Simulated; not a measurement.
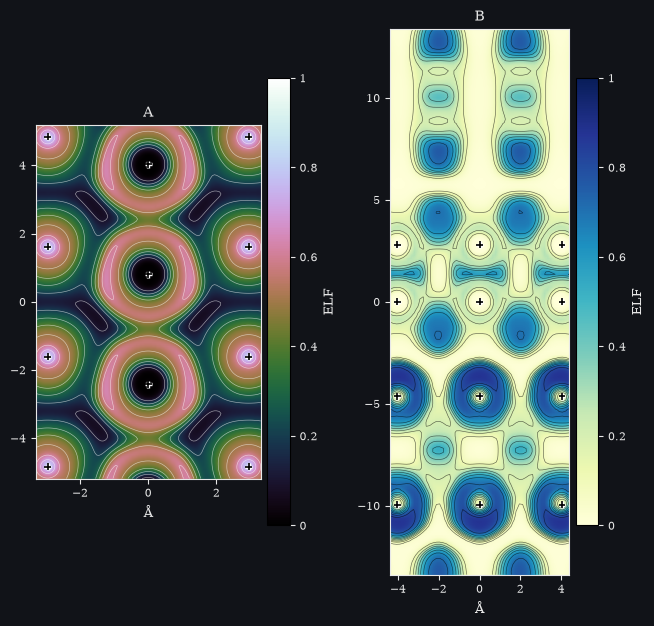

The ELF of 2 systems, each on a plane through atoms (crosses mark nuclei in the plane).

Computed with DFT r2SCAN, scalar-relativistic, plane waves, PAW.

System 1: InSe, the (010) plane of the conventional cell. Space group R3m.

```xyz
12
Lattice="4.0435 0.0000 0.0000 -2.0218 3.5018 0.0000 0.0000 0.0000 26.0584" Properties=species:S:1:pos:R:3 pbc="T T T"
In    0.0000    0.0000    0.0625
In    2.0218    1.1673    8.7488
In    0.0000    2.3346   17.4349
In    0.0000    0.0000    2.8607
In    2.0218    1.1673   11.5467
In    0.0000    2.3346   20.2328
Se    0.0000    2.3346    7.4902
Se    0.0000    0.0000   16.1763
Se    2.0218    1.1673   24.8623
Se    2.0218    1.1673    4.1193
Se    0.0000    2.3346   12.8053
Se    0.0000    0.0000   21.4916
```

System 2: HgTe, the (010) plane of the conventional cell. Space group I-4m2; a cell that goes back to a database of computed crystals (as listed there, or changed since), not necessarily the ambient phase.

Match each panel to its system.

Panel A is system 2, HgTe: the plane holds Hg and Te. Hg–Te (3.06 Å): the ELF is about 0.35 at the midpoint and 0.25 at its lowest between the atoms. Panel B is system 1, InSe: the plane holds In and Se. In–In (2.80 Å): the ELF reaches about 0.60 near the midpoint.

One of the runs behind this, the r2SCAN single point (4 atoms in its input), took 44 s of wall time on 2 threads of Arm Neoverse V1, with a peak memory of 0.66 GiB. Command: `dft run input.yaml --threads 2 --pin off --max-ram 5120MiB --backend cpu --events-out ev --progress --plain --runs-dir out`. The host was shared, and the program was a development build.
